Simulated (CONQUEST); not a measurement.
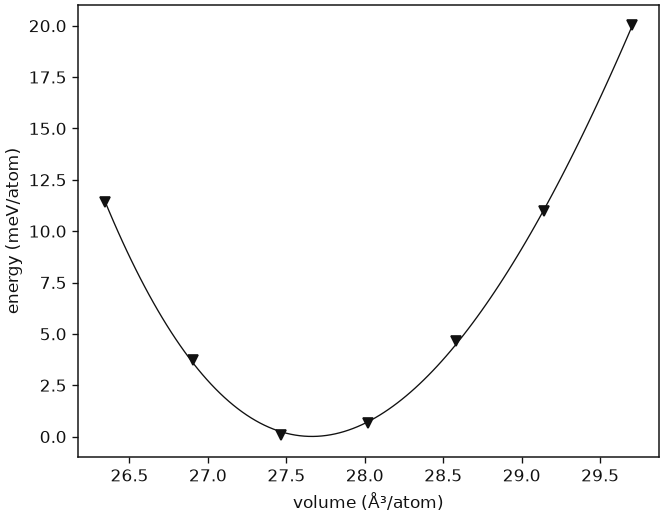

The picture above shows the energy against volume.

How it was computed, with CONQUEST 1.3: DFT in numerical atomic orbitals with pseudopotentials, no spin polarisation; energies at scaled volumes of the given cell, shape and fractions fixed, counted from the fit's minimum, third-order Birch-Murnaghan fit. Level: LDA.

Q: For which of these solids was it computed?
A. InP, F-43m (No. 216)
B. TiPbO₃, P4mm (No. 99)
C. TlSe, I4/mcm (No. 140)

A: C, TlSe: energy from 0.10 meV/atom to 20.03 meV/atom, V0 27.66 Å³/atom, B0 51.3 GPa. The others give: InP, energy from 0.47 meV/atom to 25.56 meV/atom, V0 24.89 Å³/atom, B0 71.8 GPa; TiPbO₃, energy from 0.72 meV/atom to 53.50 meV/atom, V0 12.51 Å³/atom, B0 186 GPa.

For TiPbO₃, limits of the calculation: spin-orbit coupling left out, heavy elements; shape and atomic fractions are frozen while scaling, which makes layered, chain and framework solids too stiff.

For TlSe, limits of the calculation: spin-orbit coupling left out, heavy elements; shape and atomic fractions are frozen while scaling, which makes layered, chain and framework solids too stiff.

Time and hardware: 3 timed runs behind this (LDA equation of state) needed 4.3 to 56 min of wall time each, on one thread of various AMD EPYC and Intel Xeon processors. The hosts were shared, so the times are rough.
